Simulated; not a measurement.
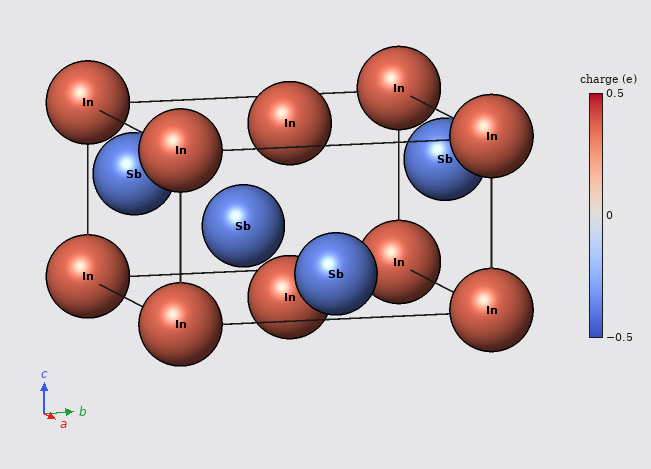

The crystal in a spheres-only representation, seen slightly off an axis. Lines trace the edges of the simulation cell. The atoms of this InSb cell are coloured by their Bader charge.

Setup: DFT r2SCAN, scalar-relativistic, plane waves, PAW; E_cut = 500 eV, an 8×8×14 grid in reciprocal space, Gaussian smearing of 0.1 eV, no spin polarisation.

Which atoms are positive and which negative?

Answer. Most positive: In; most negative: Sb. Charges: about In +0.4 e; Sb -0.4 e.

The cell started as a structure listed in the Materials Project. Earlier steps of the study may have refined or changed the cell and positions. It was the input of a calculation with the program.

Time and hardware: the r2SCAN single point behind this (4 atoms in its input) took 2.5 min of wall time on one thread of Intel Xeon 6975P-C (Granite Rapids), with a peak memory of 1.9 GiB. The host was shared, and the program was a development build.
